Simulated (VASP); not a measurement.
MgRh$_{2}$O$_{4}$, 56 atoms, a = 8.53 Å, b = 8.53 Å, c = 8.53 Å, α = 90.00°, β = 90.00°, γ = 90.00°.

Space group Fd-3m; computed pressure about 6 GPa in this cell.

All numbers below come from Kohn-Sham DFT of a periodic cell, PBE, VASP PAW PBE potentials, recommended (VASP).

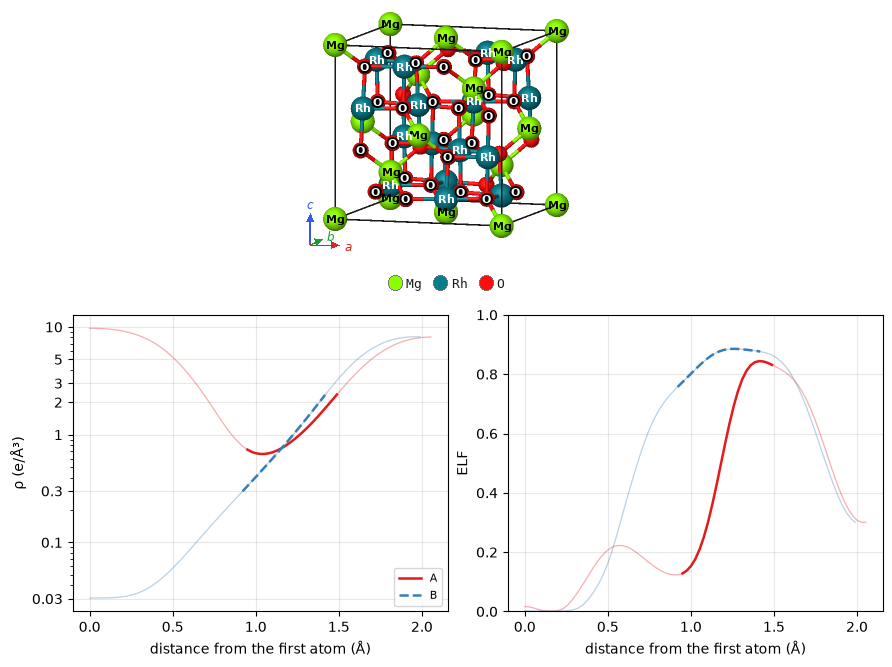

MgRh$_{2}$O$_{4}$. Valence charge density (pseudo) and electron localisation function along straight lines between neighbouring atoms. Thin, pale parts lie inside the atomic spheres. The structure is drawn too.

In a PAW calculation such maps are meaningful between the atoms, not at the nuclei.

Which curve belongs to which contact (Mg–O and Rh–O)? The first atom named is at distance zero.

Answer. Curve A: Rh–O (2.05 Å): ρ is about 0.66 e/Å³ halfway; the ELF peaks at about 0.85 in the valence shell of O, 0.6 Å from its nucleus, and is about 0.20 at the midpoint. Curve B: Mg–O (1.99 Å): the density is about 0.4 e/Å³ at the midpoint; the ELF peaks at about 0.90 in the valence shell of O, 0.7 Å from its nucleus, and falls to about 0.60 next to Mg (a largely ionic contact).

Timing: the PBE single point behind this (14 atoms in its input) took 75 s of wall time on one MPI rank of Intel Xeon 6975P-C (Granite Rapids). The command was `mpirun -np 1 vasp_std > vasp.out`. The host was shared with other jobs.
